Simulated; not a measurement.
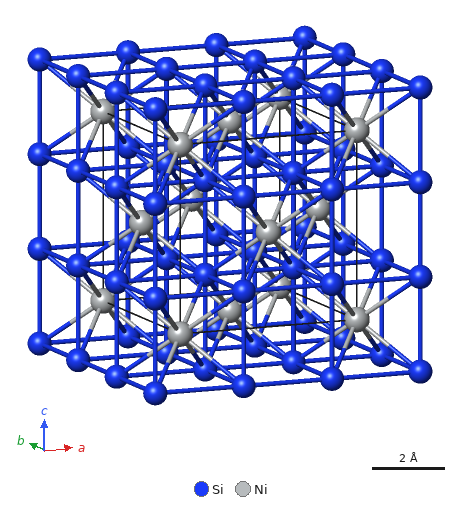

This is solid Si₂Ni (set up in Fm-3m). A ball-and-stick model of the conventional cell (4 times the calculation's cell), seen slightly off an axis. Lengths and directions refer to the drawn axes.

Computed with DFT PBEsol, scalar-relativistic, plane waves, PAW. Set-up: plane-wave cutoff 420 eV; k-point mesh 14 × 14 × 14; occupations gaussian; smearing width 0.1 eV; no spin polarisation.

The variant: The crystal is put under a hydrostatic pressure of 50 GPa. Cell and atoms are relaxed at that pressure.

Input
```yaml
crystal:
  lattice:
    - [0.0, 2.5218645944, 2.5218645944]
    - [2.5218645944, 0.0, 2.5218645944]
    - [2.5218645944, 2.5218645944, 0.0]
  atoms:
    - { symbol: Si, position: [0.25, 0.25, 0.25] }
    - { symbol: Si, position: [0.75, 0.75, 0.75] }
    - { symbol: Ni, position: [0.0, 0.0, 0.0] }
basis:
  ecutwfc: 420
kpoints:
  mp_grid: { grid: [14, 14, 14] }
hamiltonian:
  xc: pbesol
scf:
  occupations: { method: gaussian, width: 0.1 }
output:
  forces: true
  stress: true
  eigenvalues: true
relax:
  adjacent_minimum: "off"
  f_tol: 0.008
  max_steps: 50
  cell: { stress_tol: 0.08, p_target: 50.0 }
```

Command:
```bash
dft run input.yaml --threads 1 --pin off --max-ram 2560MiB --backend cpu --events-out ev --progress --plain --runs-dir out
```

**What does the calculation give for the changed structure?**

Energy change: +303 meV per atom. Pressure: 0.0 GPa before, 50.0 GPa after. Cell: a = b = c 5.391 → 5.046 Å (−6.4 %). Volume −18.0 %. No atom moves by more than 0.005 Å relative to the cell. Near-neighbour distances before and after: Si–Si 2.696 → 2.523 Å, Ni–Si 2.335 → 2.185 Å. The space group stays Fm-3m (No. 225).

The changed structure in the same view:

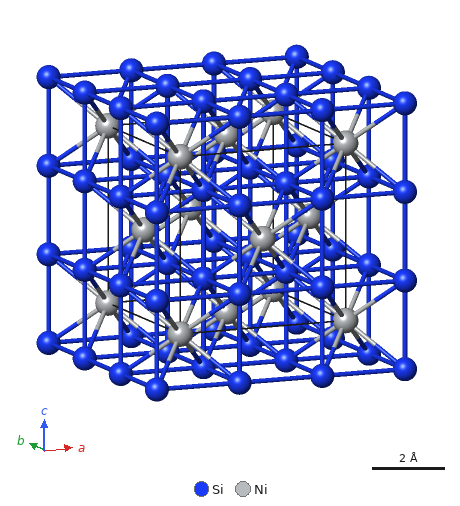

Of two of the runs behind this (inputs of 3 atoms), the shorter needed 14 s of wall time and the longer 18 s, on one thread of Arm Neoverse V1. Among them: PBEsol cell relaxation, 18 s. The hosts were shared, so the times are rough. The program was a development build.
